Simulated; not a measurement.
System: ZnS, space group R3m (No. 160).

The given structure:
```yaml
crystal:
  lattice:
    - [1.90363, 1.09906, 9.35413]
    - [-1.90363, 1.09906, 9.35413]
    - [0.00000, -2.19812, 9.35413]
  atoms:
    - { symbol: Zn, position: [0.99998, 0.99998, 0.99998] }
    - { symbol: Zn, position: [0.22228, 0.22228, 0.22228] }
    - { symbol: Zn, position: [0.44458, 0.44458, 0.44458] }
    - { symbol: S, position: [0.08326, 0.08326, 0.08326] }
    - { symbol: S, position: [0.52783, 0.52783, 0.52783] }
    - { symbol: S, position: [0.30539, 0.30539, 0.30539] }
```

Calculation: all atoms of one element of a crystal moved along a line, all else fixed, by plane-wave density functional theory with PAW datasets, free energies less that of the undisturbed cell; scalar-relativistic. Level: r2SCAN, no spin polarisation.

wave cutoff 500 eV; k mesh 6×6×6; occupations Gaussian; smearing width 0.05 eV; k shift (0, 0, 0) (mesh steps); start relaxed; moved element S; direction (0, 0, 1) (Cartesian unit vector).

What does the calculation give for the energy change and force along the direction (sum over moved atoms) against displacement? The displacement takes the values −0.1000, −0.0750, −0.0500, −0.0250, 0.0000, 0.0250, 0.0500, 0.0750, 0.0875, 0.1000 Å.

The energy rises on both sides of the starting structure, which is therefore the lowest of these points. The energy change is 0.1033 eV/cell at displacement −0.1000 Å and 0.0747 eV/cell at 0.1000 Å; the lowest computed point is at displacement 0.0000 Å (0.0000 eV/cell), in a single well. The force along the direction (sum over moved atoms) falls from 2.22 eV/Å at displacement −0.1000 Å to −1.38 eV/Å at 0.1000 Å, and changes sign near 0.000 Å. The harmonic force constant k (E = k x²/2 near the start) is 17.6 eV/Å².

```json
{"displacement (Å)": "-0.1000", "energy change (eV/cell)": "0.1033", "force along the direction (sum over moved atoms) (eV/Å)": "2.22"}
{"displacement (Å)": "-0.0750", "energy change (eV/cell)": "0.0560", "force along the direction (sum over moved atoms) (eV/Å)": "1.58"}
{"displacement (Å)": "-0.0500", "energy change (eV/cell)": "0.0240", "force along the direction (sum over moved atoms) (eV/Å)": "0.99"}
{"displacement (Å)": "-0.0250", "energy change (eV/cell)": "0.0058", "force along the direction (sum over moved atoms) (eV/Å)": "0.47"}
{"displacement (Å)": "0.0000", "energy change (eV/cell)": "0.0000", "force along the direction (sum over moved atoms) (eV/Å)": "0.00"}
{"displacement (Å)": "0.0250", "energy change (eV/cell)": "0.0052", "force along the direction (sum over moved atoms) (eV/Å)": "-0.41"}
{"displacement (Å)": "0.0500", "energy change (eV/cell)": "0.0201", "force along the direction (sum over moved atoms) (eV/Å)": "-0.78"}
{"displacement (Å)": "0.0750", "energy change (eV/cell)": "0.0436", "force along the direction (sum over moved atoms) (eV/Å)": "-1.10"}
{"displacement (Å)": "0.0875", "energy change (eV/cell)": "0.0583", "force along the direction (sum over moved atoms) (eV/Å)": "-1.25"}
{"displacement (Å)": "0.1000", "energy change (eV/cell)": "0.0747", "force along the direction (sum over moved atoms) (eV/Å)": "-1.38"}
```

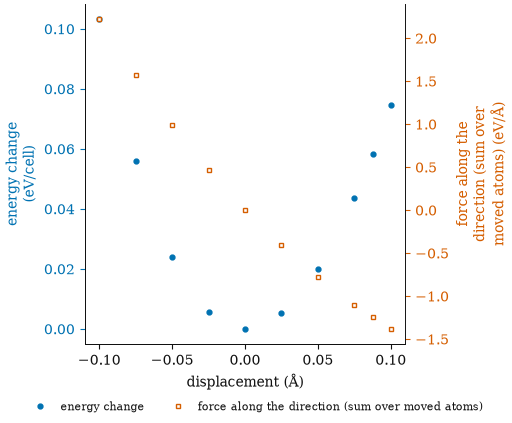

Cost: 9 of the runs behind this (r2SCAN single point; inputs of 6 atoms) took 32 to 44 s of wall time each (median 32 s), on one thread of Arm Neoverse V1. Launch command: `dft run input.yaml --threads 1 --pin off --max-ram 2560MiB --backend cpu --events-out ev --progress --plain --runs-dir out`. The hosts were shared, and the program was a development build.
